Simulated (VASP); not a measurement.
**Geometry relaxation, with input and output: Cl (part 3 of 4)**

Cl (4 atoms in the cell); Kohn-Sham DFT of a periodic cell, PBEsol, VASP PAW PBE potentials, recommended, no spin polarisation (VASP 6.6.1); cutoff 600 eV, 6×6×4 k-mesh, Gaussian smearing of 0.02 eV. The structure derives from an entry of the Crystallography Open Database.

Geometry of the input (Å; fractional positions):
```
3.1450  -2.2500  0.0000
3.1450  2.2500  0.0000
0.0000  0.0000  8.2100
Cl 0.3700  0.6300  0.4000
Cl 0.1300  0.8700  0.9000
Cl 0.6300  0.3700  0.6000
Cl 0.8700  0.1300  0.1000
```

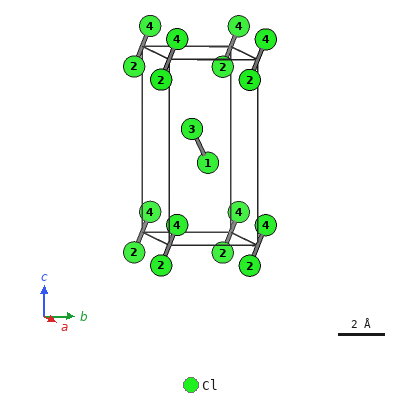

The input geometry (ball-and-stick view of the cell of the calculation, seen slightly off an axis; atoms are numbered from 1 in the order of the input). An atom can appear more than once, as a periodic image.

Parts of OUTCAR, continued:
```
  position of ions in fractional coordinates (direct lattice)
     0.370000000  0.630000000  0.400000000
     0.130000000  0.870000000  0.900000000
     0.630000000  0.370000000  0.600000000
     0.870000000  0.130000000  0.100000000

  ion indices of the primitive-cell ions
   primitive index   ion index
                 1           1
                 2           2
                 3           3
                 4           4

----------------------------------------------------------------------------------------

 KPOINTS: k-points

Automatic generation of k-mesh.
 Grid dimensions read from file:
 generate k-points for:    6    6    4

 Generating k-lattice:

  Cartesian coordinates                     Fractional coordinates (reciprocal lattice)
     0.026497085 -0.037037037  0.000000000     0.166666667  0.000000000  0.000000000
     0.026497085  0.037037037  0.000000000     0.000000000  0.166666667  0.000000000
     0.000000000  0.000000000  0.030450670     0.000000000  0.000000000  0.250000000

  Length of vectors
     0.045539408  0.045539408  0.030450670

  Shift w.r.t. Gamma in fractional coordinates (k-lattice)
     0.000000000  0.000000000  0.000000000

 Subroutine IBZKPT returns following result:
 ===========================================

 Found     39 irreducible k-points:

 Following reciprocal coordinates:
            Coordinates               Weight
  0.000000  0.000000  0.000000      1.000000
  0.166667  0.000000  0.000000      4.000000
  0.333333 -0.000000  0.000000      4.000000
  0.500000  0.000000  0.000000      2.000000
  0.166667  0.166667  0.000000      2.000000
  0.333333  0.166667  0.000000      4.000000
  0.500000  0.166667  0.000000      4.000000
 -0.333333  0.166667  0.000000      4.000000
 -0.166667  0.166667  0.000000      2.000000
  0.333333  0.333333  0.000000      2.000000
  0.500000  0.333333  0.000000      4.000000
 -0.333333  0.333333  0.000000      2.000000
  0.500000  0.500000  0.000000      1.000000
  0.000000  0.000000  0.250000      2.000000
  0.166667  0.000000  0.250000      8.000000
  0.333333 -0.000000  0.250000      8.000000
  0.500000  0.000000  0.250000      4.000000
  0.166667  0.166667  0.250000      4.000000
  0.333333  0.166667  0.250000      8.000000
  0.500000  0.166667  0.250000      8.000000
 -0.333333  0.166667  0.250000      8.000000
 -0.166667  0.166667  0.250000      4.000000
  0.333333  0.333333  0.250000      4.000000
  0.500000  0.333333  0.250000      8.000000
 [... further k-points ...]
   k-points           NKPTS =     39   k-points in BZ     NKDIM =     39   number of bands    NBANDS=     18
   number of dos      NEDOS =    301   number of ions     NIONS =      4
   total plane-waves  NPLWV =  71680
   dimension x,y,z NGX =    32 NGY =   32 NGZ =   70
   dimension x,y,z NGXF=    64 NGYF=   64 NGZF=  140
   ions per type =               4
   NGX,Y,Z   is equivalent  to a cutoff of  13.76, 13.76, 14.17 a.u.
   NGXF,Y,Z  is equivalent  to a cutoff of  27.51, 27.51, 28.35 a.u.
 SYSTEM =  unknown system
   PREC   = accura    normal or accurate (medium, high low for compatibility)
   ISTART =      0    job   : 0-new  1-cont  2-samecut
   ICHARG =      2    charge: 1-file 2-atom 10-const
   ISPIN  =      1    spin polarized calculation?
   LNONCOLLINEAR =      F non collinear calculations
   LSORBIT =      F    spin-orbit coupling
   LASPH  =      T    aspherical Exc in radial PAW
   ENCUT  =  600.0 eV  44.10 Ry    6.64 a.u.   7.72  7.72 16.40*2*pi/ulx,y,z
   NELM   =     80;   NELMIN=  2; NELMDL= -5     # of ELM steps
   EDIFF  = 0.1E-06   stopping-criterion for ELM
   LREAL  =      F    real-space projection
   EDIFFG = -.2E-01   stopping-criterion for IOM
   NSW    =     40    number of steps for IOM
   IBRION =      2    ionic relax: 0-MD 1-quasi-New 2-CG
   NFREE  =      1    steps in history (QN), initial steepest desc. (CG)
   ISIF   =      3    stress and relaxation
   ISYM   =      2    0-nonsym 1-usesym 2-fastsym
   POTIM  = 0.5000    time-step for ionic-motion
   TEBEG  =    0.0;   TEEND  =   0.0 temperature during run
   PSTRESS=    0.0 pullay stress
   NELECT =      28.0000    total number of electrons
   NUPDOWN=      -1.0000    fix difference up-down
   EMIN   =  10.00;   EMAX   =-10.00  energy-range for DOS
   EFERMI =   0.00;   METHOD = LEGACY
   ISMEAR =     0;   SIGMA  =   0.02  broadening in eV -4-tet -1-fermi 0-gaus
   EFERMI_NEDOS =   21; number of points for ismear=-14 and -15
   IALGO  =     68    algorithm
   IMIX   =      4    mixing-type and parameters
     AMIX     =   0.40;   BMIX     =  1.00
     AMIX_MAG =   1.60;   BMIX_MAG =  1.00
  volume/ion in A,a.u.               =      29.05       196.03
  Fermi-wavevector in a.u.,A,eV,Ry     =   1.018753  1.925163 14.120900  1.037857
  Thomas-Fermi vector in A             =   2.152228
   LORBIT       =      0    0 simple, 1 ext, 2 COOP (PROOUT), +10 PAW based schemes
   GGA     = PS    functional components
   LHFCALC =     F    Hartree Fock is set to
   AEXX    =    0.0000 exact exchange contribution
   IVDW    =     0    specifies the selected vdW correction
   LEPSILON=     F    determine dielectric tensor
   LRPA    =     F    only Hartree local field effects (RPA)
 conjugate gradient relaxation of ions
 non-spin polarized calculation
 RMM-DIIS sequential band-by-band and
 Gauss-broadening in eV      SIGMA  =   0.02
  energy-cutoff  :      600.00
  volume of cell :      116.19
 maximum number of plane-waves:      3896
   NGX = 15   NGY = 15   NGZ = 33

--------------------------------------- Ionic step        1  -------------------------------------------

 number of electron      27.9999999 magnetization

 Free energy of the ion-electron system (eV)
  ---------------------------------------------------
  ext. energy  EPLUGINS =         0.00000000
  ---------------------------------------------------
  free energy    TOTEN  =        -7.96765074 eV

  energy without entropy =       -7.96765074  energy(sigma->0) =       -7.96765074

------------------------ aborting loop because EDIFF is reached ----------------------------------------

  FORCE on cell =-STRESS in cart. coord.  units (eV):
  Direction    XX          YY          ZZ          XY          YZ          ZX
  --------------------------------------------------------------------------------------
  -------------------------------------------------------------------------------------
  Total        0.1352450     -0.9951033     -1.5662719      0.0000000     -0.0000000      0.0000000
  in kB        1.8648999    -13.7215262    -21.5973967      0.0000000     -0.0000000      0.0000000
  external PRESSURE =     -11.1513410 kB  Pullay stress =       0.0000000 kB

 VOLUME and BASIS-vectors are now :
 -----------------------------------------------------------------------------
  energy-cutoff  :      600.00
  volume of cell :      116.19
      direct lattice vectors                 reciprocal lattice vectors
     3.145000000 -2.250000000  0.000000000     0.158982512 -0.222222222  0.000000000
     3.145000000  2.250000000  0.000000000     0.158982512  0.222222222  0.000000000
     0.000000000  0.000000000  8.210000000     0.000000000  0.000000000  0.121802680

 POSITION                                       TOTAL-FORCE (eV/Angst)
 -----------------------------------------------------------------------------------
      3.14500      0.58500      3.28400         0.000000     -0.248457      0.182662
      3.14500      1.66500      7.38900         0.000000      0.248457      0.182662
      3.14500     -0.58500      4.92600         0.000000      0.248457     -0.182662
      3.14500     -1.66500      0.82100         0.000000     -0.248457     -0.182662
 -----------------------------------------------------------------------------------
    total drift:                                0.000000      0.000000      0.000000

  FREE ENERGIE OF THE ION-ELECTRON SYSTEM (eV)
  ---------------------------------------------------
  free  energy   TOTEN  =        -7.9676507428 eV

  energy  without entropy=       -7.9676507428  energy(sigma->0) =       -7.96765074

--------------------------------------- Ionic step        2  -------------------------------------------

 number of electron      27.9999998 magnetization

------------------------ aborting loop because EDIFF is reached ----------------------------------------

  FORCE on cell =-STRESS in cart. coord.  units (eV):
  Direction    XX          YY          ZZ          XY          YZ          ZX
  --------------------------------------------------------------------------------------
  -------------------------------------------------------------------------------------
  Total        0.1281691      0.7290050      1.7547453      0.0000000     -0.0000000      0.0000000
  in kB        1.8202711     10.3534031     24.9210721      0.0000000     -0.0000000      0.0000000
  external PRESSURE =      12.3649154 kB  Pullay stress =       0.0000000 kB

 VOLUME and BASIS-vectors are now :
 -----------------------------------------------------------------------------
  energy-cutoff  :      600.00
  volume of cell :      112.81
      direct lattice vectors                 reciprocal lattice vectors
     3.150129950 -2.222996387  0.000000000     0.158723611 -0.224921643 -0.000000000
     3.150129950  2.222996387 -0.000000000     0.158723611  0.224921643  0.000000000
     0.000000000 -0.000000000  8.054910819     0.000000000  0.000000000  0.124147867

 POSITION                                       TOTAL-FORCE (eV/Angst)
 -----------------------------------------------------------------------------------
      3.15013      0.56614      3.23061         0.000000      0.433413     -0.743230
      3.15013      1.65686      7.25807         0.000000     -0.433413     -0.743230
      3.15013     -0.56614      4.82430         0.000000     -0.433413      0.743230
      3.15013     -1.65686      0.79685         0.000000      0.433413      0.743230
 -----------------------------------------------------------------------------------
    total drift:                                0.000000      0.000000      0.000000

  FREE ENERGIE OF THE ION-ELECTRON SYSTEM (eV)
  ---------------------------------------------------
  free  energy   TOTEN  =        -7.9564088037 eV

  energy  without entropy=       -7.9564088037  energy(sigma->0) =       -7.95640880

--------------------------------------- Ionic step        3  -------------------------------------------

 number of electron      27.9999997 magnetization

------------------------ aborting loop because EDIFF is reached ----------------------------------------

  FORCE on cell =-STRESS in cart. coord.  units (eV):
  Direction    XX          YY          ZZ          XY          YZ          ZX
  --------------------------------------------------------------------------------------
  -------------------------------------------------------------------------------------
  Total        0.1332951     -0.2952884     -0.2235549      0.0000000      0.0000000      0.0000000
  in kB        1.8615979     -4.1239940     -3.1221642      0.0000000      0.0000000      0.0000000
  external PRESSURE =      -1.7948534 kB  Pullay stress =       0.0000000 kB

 VOLUME and BASIS-vectors are now :
 -----------------------------------------------------------------------------
  energy-cutoff  :      600.00
  volume of cell :      114.72
      direct lattice vectors                 reciprocal lattice vectors
     3.147227002 -2.238277252  0.000000000     0.158870015 -0.223386088 -0.000000000
     3.147227002  2.238277252 -0.000000000     0.158870015  0.223386088  0.000000000
     0.000000000 -0.000000000  8.142673034     0.000000000  0.000000000  0.122809794

 POSITION                                       TOTAL-FORCE (eV/Angst)
 -----------------------------------------------------------------------------------
      3.14723      0.57686      3.26077         0.000000      0.022212     -0.183879
      3.14723      1.66142      7.33210         0.000000     -0.022212     -0.183879
      3.14723     -0.57686      4.88190         0.000000     -0.022212      0.183879
      3.14723     -1.66142      0.81057         0.000000      0.022212      0.183879
 -----------------------------------------------------------------------------------
    total drift:                                0.000000      0.000000      0.000000

  FREE ENERGIE OF THE ION-ELECTRON SYSTEM (eV)
  ---------------------------------------------------
  free  energy   TOTEN  =        -7.9809959707 eV

  energy  without entropy=       -7.9809959707  energy(sigma->0) =       -7.98099597

 E-fermi :  -0.1474     XC(G=0):  -8.1157     alpha+bet : -6.7685

 val. band max:       -0.2598523403   @ k =   0.5000   0.5000   0.0000
 cond. band min:       2.3371912687   @ k =   0.0000   0.0000   0.0000
 fundamental gap:      2.5970436089
 Fermi energy:        -0.1473798158

 k-point     1 :       0.0000    0.0000    0.0000
  band No.  band energies     occupation
      1     -17.1205      2.00000
      2     -16.8603      2.00000
      3     -12.9795      2.00000
      4     -12.2675      2.00000
      5      -5.8323      2.00000
      6      -4.8443      2.00000
      7      -3.0339      2.00000
      8      -2.9665      2.00000
      9      -2.6033      2.00000
     10      -2.5754      2.00000
     11      -1.1155      2.00000
     12      -0.6620      2.00000
     13      -0.4037      2.00000
     14      -0.3508      2.00000
     15       2.3372      0.00000
     16       2.9159      0.00000
     17       6.4559      0.00000
     18       6.9877      0.00000

 k-point     2 :       0.1667    0.0000    0.0000
  band No.  band energies     occupation
      1     -17.0673      2.00000
      2     -16.8390      2.00000
      3     -12.9361      2.00000
      4     -12.3253      2.00000
      5      -5.8279      2.00000
      6      -4.9247      2.00000
      7      -3.2551      2.00000
      8      -3.1985      2.00000
      9      -2.7475      2.00000
     10      -2.7206      2.00000
     11      -0.9134      2.00000
     12      -0.5685      2.00000
     13      -0.4721      2.00000
     14      -0.4191      2.00000
     15       2.3434      0.00000
     16       2.8781      0.00000
     17       6.9785      0.00000
     18       7.3391      0.00000

 k-point     3 :       0.3333   -0.0000    0.0000
  band No.  band energies     occupation
      1     -16.9439      2.00000
      2     -16.8087      2.00000
      3     -12.8205      2.00000
      4     -12.4754      2.00000
      5      -5.7749      2.00000
      6      -5.1985      2.00000
      7      -3.6857      2.00000
      8      -3.5426      2.00000
      9      -2.8739      2.00000
     10      -2.8494      2.00000
     11      -0.7936      2.00000
     12      -0.7308      2.00000
     13      -0.5548      2.00000
     14      -0.4351      2.00000
     15       2.5483      0.00000
     16       2.8417      0.00000
     17       7.7508      0.00000
     18       7.9187      0.00000

 k-point     4 :       0.5000    0.0000    0.0000
  band No.  band energies     occupation
      1     -16.8367      2.00000
      2     -16.8367      2.00000
      3     -12.6582      2.00000
      4     -12.6582      2.00000
      5      -5.5629      2.00000
      6      -5.5629      2.00000
      7      -3.7597      2.00000
      8      -3.7597      2.00000
      9      -2.8943      2.00000
     10      -2.8943      2.00000
     11      -0.8816      2.00000
     12      -0.8816      2.00000
     13      -0.4747      2.00000
     14      -0.4747      2.00000
     15       2.7759      0.00000
     16       2.7759      0.00000
     17       7.7585      0.00000
     18       7.7585      0.00000

 k-point     5 :       0.1667    0.1667    0.0000
  band No.  band energies     occupation
      1     -17.0641      2.00000
      2     -16.8192      2.00000
      3     -12.9312      2.00000
      4     -12.2744      2.00000
      5      -5.7944      2.00000
      6      -4.8952      2.00000
      7      -3.1198      2.00000
      8      -3.0960      2.00000
      9      -3.0755      2.00000
     10      -2.9544      2.00000
     11      -1.0838      2.00000
     12      -0.6427      2.00000
     13      -0.5820      2.00000
     14      -0.3655      2.00000
     15       2.3874      0.00000
     16       2.8404      0.00000
     17       7.2743      0.00000
     18       7.5287      0.00000

 [... the levels of 18 k-points are left out ...]

 k-point    24 :       0.5000    0.3333    0.2500
  band No.  band energies     occupation
      1     -16.8628      2.00000
      2     -16.7438      2.00000
      3     -12.7168      2.00000
      4     -12.4230      2.00000
      5      -5.5725      2.00000
      6      -5.1959      2.00000
      7      -4.1033      2.00000
      8      -3.7792      2.00000
      9      -3.3943      2.00000
     10      -3.2230      2.00000
     11      -1.1891      2.00000
     12      -1.0183      2.00000
     13      -0.6618      2.00000
     14      -0.4012      2.00000
     15       2.4278      0.00000
     16       2.6132      0.00000
     17       8.3588      0.00000
     18       8.7437      0.00000

 [... further k-points ...]

[... ionic steps 4 to 26 ...]

--------------------------------------- Ionic step       27  -------------------------------------------
```

The command was `mpirun -np 2 vasp_std > vasp.out`.
